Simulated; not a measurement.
Field-gradient calculation of SiO$_{2}$ (part 2 of 2)

The same run, continued: SiO$_{2}$ (Ia-3, 24 atoms in the cell); DFT, LDA, plane waves, PAW, no spin polarisation; cutoff 420 eV, 4×4×4 k-mesh, Fermi–Dirac smearing of 0.02 eV. The structure derives from a Materials Project entry.

Geometry of the input (Å; fractional positions):
```
-4.2235  4.2235  4.2235
4.2235  -4.2235  4.2235
4.2235  4.2235  -4.2235
Si 0.5000  -0.0000  0.7825
Si 0.2825  0.2825  0.2825
Si 0.5000  0.0000  0.2175
Si 0.7175  0.7175  0.7175
Si 0.7825  0.5000  0.0000
Si -0.0000  0.2175  0.5000
Si 0.2175  0.5000  -0.0000
Si 0.0000  0.7825  0.5000
O  0.6802  0.9302  0.7500
O  0.7500  0.6802  0.9302
O  0.8198  0.5698  0.2500
O  0.7500  0.1802  0.4302
O  0.0698  0.2500  0.3198
O  0.5000  0.0000  0.0000
O  0.2500  0.8198  0.5698
O  0.4302  0.7500  0.1802
O  0.3198  0.0698  0.2500
O  0.1802  0.4302  0.7500
O  0.9302  0.7500  0.6802
O  0.5000  0.5000  0.5000
O  0.2500  0.3198  0.0698
O  0.0000  0.5000  -0.0000
O  -0.0000  -0.0000  0.5000
O  0.5698  0.2500  0.8198
```

## Output, continued
```
  k-point 1: bands = ["-16.8478", "-16.3560", "-16.1190", "-16.0479", "-15.8305", "-15.4686", "-15.2720", "-15.2716", "-14.7930", "-14.7798", "-14.7505", "-14.7424", "-14.6959", "-14.6956", "-14.6728", "-14.5902", "-6.2537", "-6.2217", "-5.9539", "-5.1716", "-4.7281", "-4.6339", "-4.2367", "-3.5047", "-3.2885", "-3.2473", "-2.8983", "-2.8842", "-2.8615", "-2.8358", "-2.7623", "-2.7561", "-1.2752", "-1.2060", "-0.6665", "-0.5696", "-0.5166", "-0.4009", "-0.3919", "-0.2531", "-0.1765", "-0.0315", "0.0862", "0.1063", "0.2150", "0.4152", "0.6423", "0.7525", "0.7684", "0.8539", "0.8888", "0.9677", "1.0094", "1.0736", "1.0949", "1.3811", "1.5740", "1.6419", "1.7419", "1.7892", "1.7931", "2.0126", "2.0223", "2.0454", "8.2792", "10.2188", "10.2683", "10.7199", "10.7775", "10.9526", "11.2748", "11.5931", "11.8611", "11.9366", "12.0172", "12.1993", "12.2474", "12.3683", "12.6075", "12.6880", "12.7412", "12.9291", "12.9865", "13.4575", "13.5283", "13.8024", "14.0049", "14.3539"]
  k-point 2: bands = ["-16.5915", "-16.5915", "-16.1887", "-16.1887", "-15.6402", "-15.6402", "-15.1766", "-15.1766", "-14.7727", "-14.7727", "-14.7565", "-14.7565", "-14.7010", "-14.7010", "-14.6309", "-14.6309", "-6.3654", "-6.3654", "-5.6162", "-5.6162", "-4.5279", "-4.5279", "-3.8672", "-3.8672", "-3.1302", "-3.1302", "-3.0064", "-3.0064", "-2.8495", "-2.8495", "-2.7614", "-2.7614", "-1.0225", "-1.0225", "-0.8221", "-0.8221", "-0.4990", "-0.4990", "-0.2205", "-0.2205", "-0.1291", "-0.1291", "0.1745", "0.1745", "0.4054", "0.4054", "0.5867", "0.5867", "0.7403", "0.7403", "0.8394", "0.8394", "1.0191", "1.0191", "1.1318", "1.1318", "1.6818", "1.6818", "1.8051", "1.8051", "1.9125", "1.9125", "2.0310", "2.0310", "9.3825", "9.3825", "10.6758", "10.6758", "11.0832", "11.0832", "11.3011", "11.3011", "11.5101", "11.5101", "11.6255", "11.6255", "12.2497", "12.2497", "12.6588", "12.6588", "12.9586", "12.9586", "13.4243", "13.4243", "13.7208", "13.7208", "14.2354", "14.2354"]
  k-point 7: bands = ["-16.4291", "-16.4291", "-16.4291", "-15.9536", "-15.9536", "-15.9536", "-15.3234", "-14.7906", "-14.7906", "-14.7906", "-14.7406", "-14.7406", "-14.7406", "-14.6000", "-14.6000", "-14.6000", "-7.1099", "-5.9682", "-5.2982", "-5.2982", "-5.2982", "-3.8038", "-3.8038", "-3.8038", "-3.6121", "-3.0942", "-3.0942", "-3.0942", "-2.8078", "-2.8078", "-2.6031", "-2.6031", "-1.0715", "-1.0715", "-1.0715", "-0.3797", "-0.3797", "-0.3797", "-0.1379", "-0.1379", "-0.1379", "0.1592", "0.1592", "0.2717", "0.2717", "0.2717", "0.3771", "0.3771", "0.3771", "0.6862", "0.7400", "0.8631", "0.8631", "1.0600", "1.0600", "1.0600", "1.5739", "1.5739", "1.5739", "2.0337", "2.0337", "2.1054", "2.1054", "2.1054", "10.2305", "10.2305", "10.2305", "10.3988", "10.3988", "10.3988", "11.5325", "11.5325", "11.5325", "12.0862", "12.0862", "12.0862", "12.1211", "12.1211", "12.1211", "12.8063", "12.8063", "12.8063", "13.4364", "13.4493", "13.7457", "13.7457", "13.7457", "14.3106"]
--- Löwdin populations: 24 sites ---
  site symbol       q [e]
     0     Si      2.2497
     1     Si      2.2497
     2     Si      2.2497
     3     Si      2.2497
     4     Si      2.2497
     5     Si      2.2497
     6     Si      2.2497
     7     Si      2.2497
     8      O      6.7587
     9      O      6.7587
    10      O      6.7587
    11      O      6.7587
    12      O      6.7587
    13      O      6.7811
    14      O      6.7587
    15      O      6.7587
    16      O      6.7587
    17      O      6.7587
    18      O      6.7587
    19      O      6.7811
    20      O      6.7587
    21      O      6.7811
    22      O      6.7811
    23      O      6.7587
  spilling = 0.013854 (of n_electrons = 128.000000)
```

## File rho_z.tsv
```
# z_ang	rho[e/angstrom^3]
# format = dft-planar-average/11
# lattice	-4.223530260	4.223530260	4.223530260
# lattice	4.223530260	-4.223530260	4.223530260
# lattice	4.223530260	4.223530260	-4.223530260
# sites	24
# site	14	1.193127744	5.416658004	-1.193127744
# site	14	1.193127744	1.193127744	1.193127744
# site	14	-1.193127744	3.030402517	1.193127744
# site	14	3.030402517	3.030402517	3.030402517
# site	14	-1.193127744	1.193127744	5.416658004
# site	14	3.030402517	1.193127744	-1.193127744
# site	14	1.193127744	-1.193127744	3.030402517
# site	14	5.416658004	-1.193127744	1.193127744
# site	8	4.223530260	2.111765130	3.634137119
# site	8	3.634137119	4.223530260	2.111765130
# site	8	0.000000000	2.111765130	4.812923401
# site	8	-0.589393141	4.223530260	2.111765130
# site	8	2.111765130	0.589393141	0.000000000
# site	8	-2.111765130	2.111765130	2.111765130
# site	8	4.812923401	0.000000000	2.111765130
# site	8	2.111765130	-0.589393141	4.223530260
# site	8	0.000000000	2.111765130	0.589393141
# site	8	4.223530260	2.111765130	-0.589393141
# site	8	2.111765130	3.634137119	4.223530260
# site	8	2.111765130	2.111765130	2.111765130
# site	8	0.589393141	-0.000000000	2.111765130
# site	8	2.111765130	-2.111765130	2.111765130
# site	8	2.111765130	2.111765130	-2.111765130
# site	8	2.111765130	4.812923401	0.000000000
0.000000	4.964666e-1
0.146307	4.888208e-1
0.292615	4.658156e-1
0.438922	4.307563e-1
0.585230	3.940583e-1
0.731537	3.676595e-1
0.877844	3.562535e-1
1.024152	3.591250e-1
1.170459	3.769837e-1
1.316766	4.088916e-1
1.463074	4.459100e-1
1.609381	4.756466e-1
1.755689	4.910958e-1
1.901996	4.910958e-1
2.048303	4.756466e-1
2.194611	4.459100e-1
2.340918	4.088916e-1
2.487225	3.769837e-1
2.633533	3.591250e-1
2.779840	3.562535e-1
2.926148	3.676595e-1
3.072455	3.940583e-1
3.218762	4.307563e-1
3.365070	4.658156e-1
3.511377	4.888208e-1
3.657684	4.964666e-1
3.803992	4.888208e-1
3.950299	4.658156e-1
4.096607	4.307563e-1
4.242914	3.940583e-1
4.389221	3.676595e-1
4.535529	3.562535e-1
4.681836	3.591250e-1
4.828144	3.769837e-1
4.974451	4.088916e-1
5.120758	4.459100e-1
5.267066	4.756466e-1
5.413373	4.910958e-1
5.559680	4.910958e-1
5.705988	4.756466e-1
5.852295	4.459100e-1
5.998603	4.088916e-1
6.144910	3.769837e-1
6.291217	3.591250e-1
6.437525	3.562535e-1
6.583832	3.676595e-1
6.730139	3.940583e-1
6.876447	4.307563e-1
7.022754	4.658156e-1
7.169062	4.888208e-1
```

## File v_z.tsv
```
# z_ang	v_es[eV]	v_tot[eV]
# format = dft-planar-average/11
# xc	lda
# density_cutoff_ev	1680
# datasets	Si=:simpson_from_first_knot:soft:shift=-1875348	O=:simpson_from_first_knot:soft:shift=-566719
# lattice	-4.223530260	4.223530260	4.223530260
# lattice	4.223530260	-4.223530260	4.223530260
# lattice	4.223530260	4.223530260	-4.223530260
# sites	24
# site	14	1.193127744	5.416658004	-1.193127744
# site	14	1.193127744	1.193127744	1.193127744
# site	14	-1.193127744	3.030402517	1.193127744
# site	14	3.030402517	3.030402517	3.030402517
# site	14	-1.193127744	1.193127744	5.416658004
# site	14	3.030402517	1.193127744	-1.193127744
# site	14	1.193127744	-1.193127744	3.030402517
# site	14	5.416658004	-1.193127744	1.193127744
# site	8	4.223530260	2.111765130	3.634137119
# site	8	3.634137119	4.223530260	2.111765130
# site	8	0.000000000	2.111765130	4.812923401
# site	8	-0.589393141	4.223530260	2.111765130
# site	8	2.111765130	0.589393141	0.000000000
# site	8	-2.111765130	2.111765130	2.111765130
# site	8	4.812923401	0.000000000	2.111765130
# site	8	2.111765130	-0.589393141	4.223530260
# site	8	0.000000000	2.111765130	0.589393141
# site	8	4.223530260	2.111765130	-0.589393141
# site	8	2.111765130	3.634137119	4.223530260
# site	8	2.111765130	2.111765130	2.111765130
# site	8	0.589393141	-0.000000000	2.111765130
# site	8	2.111765130	-2.111765130	2.111765130
# site	8	2.111765130	2.111765130	-2.111765130
# site	8	2.111765130	4.812923401	0.000000000
0.000000	-1.749235e-1	-1.021169e1
0.146307	5.307398e-2	-9.947769e0
0.292615	6.755317e-1	-9.225165e0
0.438922	1.486809e0	-8.271574e0
0.585230	2.319585e0	-7.290154e0
0.731537	3.103487e0	-6.394818e0
0.877844	3.606043e0	-5.849314e0
1.024152	3.501555e0	-5.981200e0
1.170459	2.909357e0	-6.651504e0
1.316766	2.186681e0	-7.480651e0
1.463074	1.437406e0	-8.345481e0
1.609381	7.385495e-1	-9.147325e0
1.755689	3.155135e-1	-9.633290e0
1.901996	3.155135e-1	-9.633290e0
2.048303	7.385495e-1	-9.147325e0
2.194611	1.437406e0	-8.345481e0
2.340918	2.186681e0	-7.480651e0
2.487225	2.909357e0	-6.651504e0
2.633533	3.501555e0	-5.981200e0
2.779840	3.606043e0	-5.849314e0
2.926148	3.103487e0	-6.394818e0
3.072455	2.319585e0	-7.290154e0
3.218762	1.486809e0	-8.271574e0
3.365070	6.755317e-1	-9.225165e0
3.511377	5.307398e-2	-9.947769e0
3.657684	-1.749235e-1	-1.021169e1
3.803992	5.307398e-2	-9.947769e0
3.950299	6.755317e-1	-9.225165e0
4.096607	1.486809e0	-8.271574e0
4.242914	2.319585e0	-7.290154e0
4.389221	3.103487e0	-6.394818e0
4.535529	3.606043e0	-5.849314e0
4.681836	3.501555e0	-5.981200e0
4.828144	2.909357e0	-6.651504e0
4.974451	2.186681e0	-7.480651e0
5.120758	1.437406e0	-8.345481e0
5.267066	7.385495e-1	-9.147325e0
5.413373	3.155135e-1	-9.633290e0
5.559680	3.155135e-1	-9.633290e0
5.705988	7.385495e-1	-9.147325e0
5.852295	1.437406e0	-8.345481e0
5.998603	2.186681e0	-7.480651e0
6.144910	2.909357e0	-6.651504e0
6.291217	3.501555e0	-5.981200e0
6.437525	3.606043e0	-5.849314e0
6.583832	3.103487e0	-6.394818e0
6.730139	2.319585e0	-7.290154e0
6.876447	1.486809e0	-8.271574e0
7.022754	6.755317e-1	-9.225165e0
7.169062	5.307398e-2	-9.947769e0
```

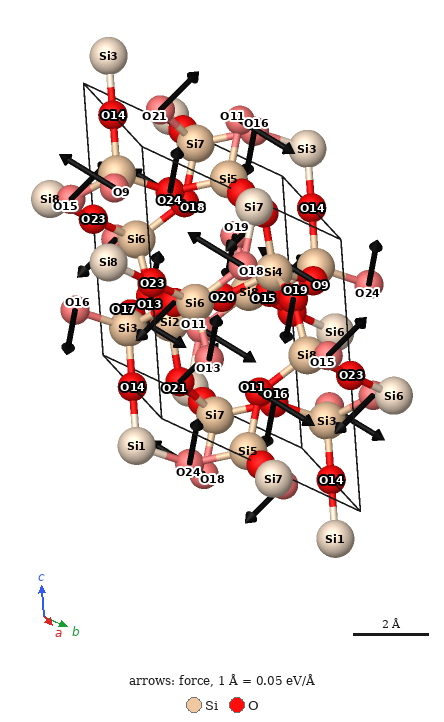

**Figure 1.** Forces on the atoms as black arrows (ball-and-stick view of the cell of the calculation, seen slightly off an axis; neighbours outside the cell are drawn fainter; atoms are numbered from 1 in the order of the input). The largest act on O9, O10, O11, O12, O13, O15 and 6 more (0.09 eV/Å). The geometry is not a stationary point of this energy.

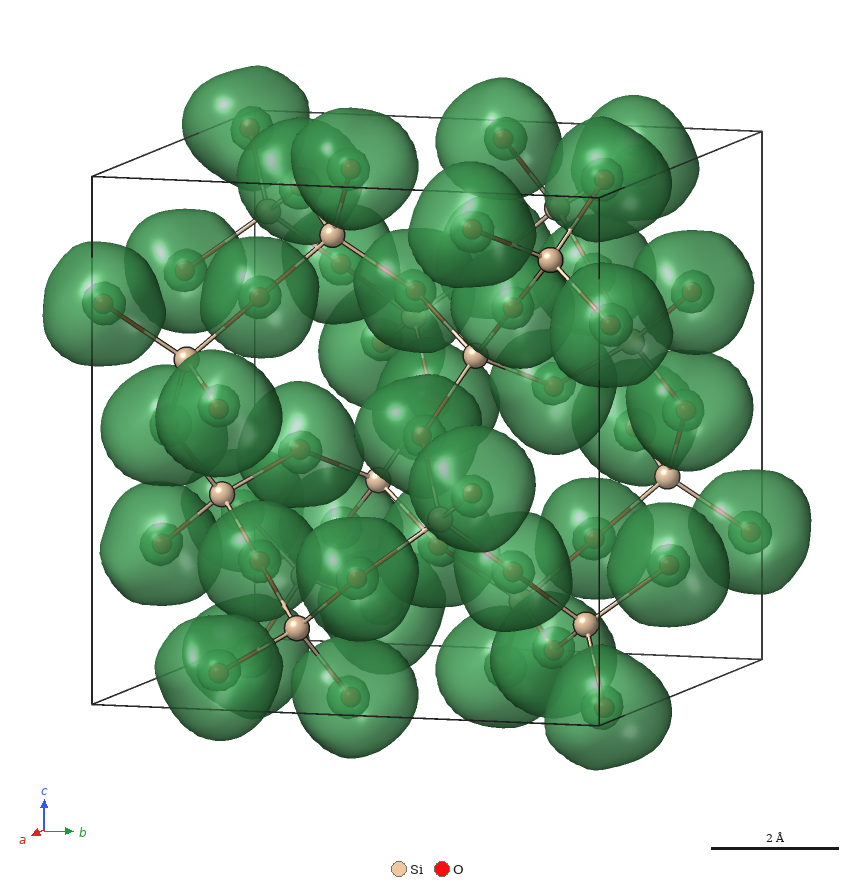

**Figure 2.** Isosurface of the ELF at 0.65 (green), seen slightly off an axis. Only the valence region is drawn (cores and ρ < 0.01 e/Å³ removed). Sticks mark near contacts. The outline is the cell set on symmetry axes. Values along the shortest contacts: The fields are those of the smooth PAW valence density.

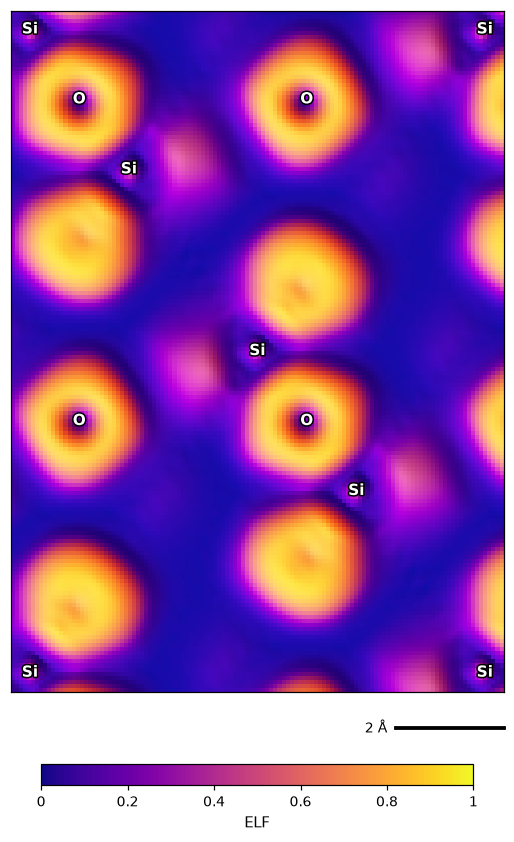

**Figure 3.** Electron localisation function on the (110) plane of the conventional cell. The section cuts through Si and O sites.

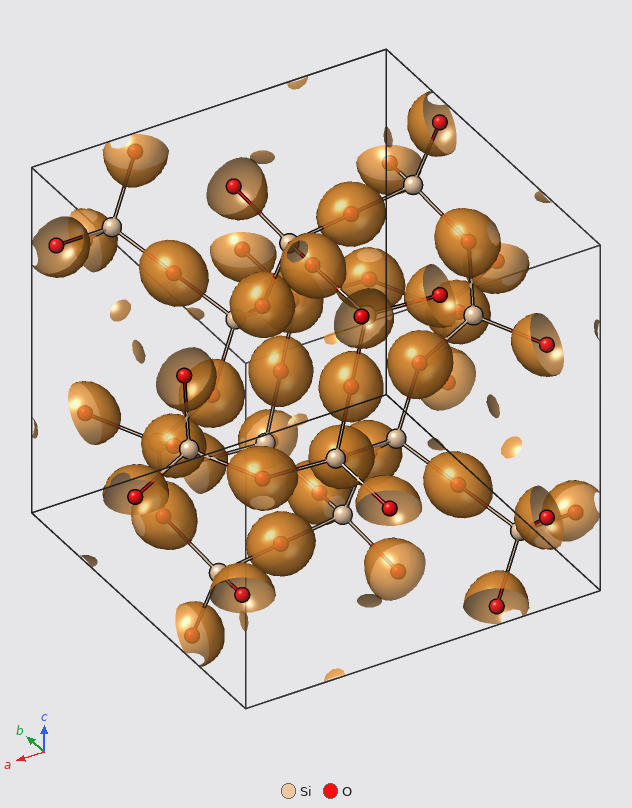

**Figure 4.** Isosurface of the valence electron density at 1.5 e/Å³ (orange), seen at an oblique angle. Sticks mark near contacts. The outline is the cell set on symmetry axes. At this value the density breaks into separate islands; it holds about 50 % of the electrons treated as valence. It is pinched off along the Si–O (1.59 Å) contacts. On the grid the lowest density along these lines, outside the cores, is 1.1 e/Å³ (Si–O, 1.59 Å).

Run time: the run behind this (24 atoms in its input) took 15 s of wall time on one thread of Intel Xeon Platinum 8375C (Ice Lake). Launch command: `dft run input.yaml --threads 1 --pin off --max-ram 2560MiB --backend cpu --events-out ev --progress --plain --runs-dir out`. The host was shared with other jobs. The program was a development build.
